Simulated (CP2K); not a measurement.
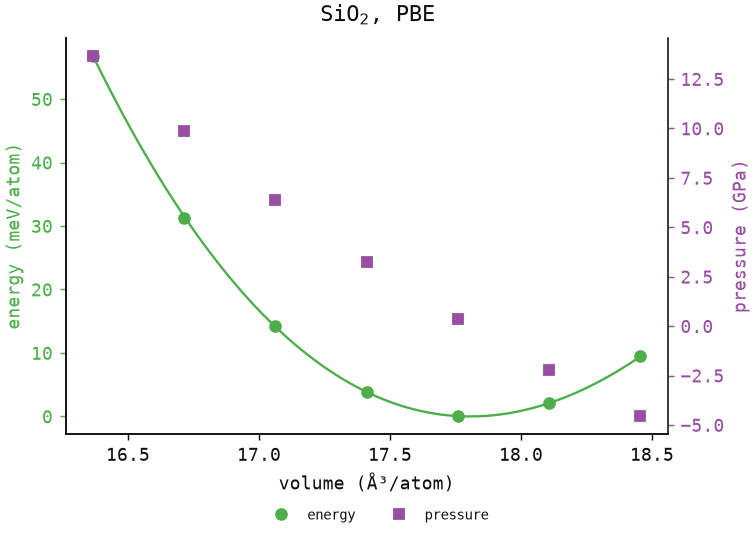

Plotted: energy and pressure against volume for SiO₂, space group I4/mmm (No. 139).

Cell as given: a = 6.842 Å, b = 6.842 Å, c = 6.842 Å, α = 98.38°, β = 98.38°, γ = 135.12°; 12 atoms.

Method: DFT in Gaussian orbitals with a plane-wave density, no spin polarisation; energies at scaled volumes of the given cell, shape and fractions fixed, counted from the fit's minimum, third-order Birch-Murnaghan fit (CP2K 2026.2). Level: PBE.

- k mesh: 6×6×6
- occupations: Fermi–Dirac
- smearing width: 0.05 eV
- potentials: GTH PBE with UZH TZVP basis
- density cutoff: 8163 eV
- program settings: ngrids 4, basis sets Si TZVP-MOLOPT-PBE-GTH-q4, basis sets O TZVP-MOLOPT-PBE-GTH-q6, cutoff ry 600 Ry, rel cutoff ry 60 Ry

**How stiff is the solid, and where is its volume at rest?**

A third-order Birch–Murnaghan fit gives V0 = 17.81 Å³/atom, B0 = 136 GPa and B′ = 4.1.

**What does the pressure do across the range?**

It falls from 13.68 GPa at volume 16.37 Å³/atom to −4.57 GPa at 18.46 Å³/atom, and changes sign near 17.81 Å³/atom.

Limits of the calculation: the atomic fractions, and in a volume scan the shape, are frozen while scaling, which makes layered, chain and framework solids too stiff.

Timing: the PBE equation of state behind this (12 atoms in its input) took 5 min of wall time on 8 threads of Intel Xeon Platinum 8488C (Sapphire Rapids). The host was shared with other jobs.
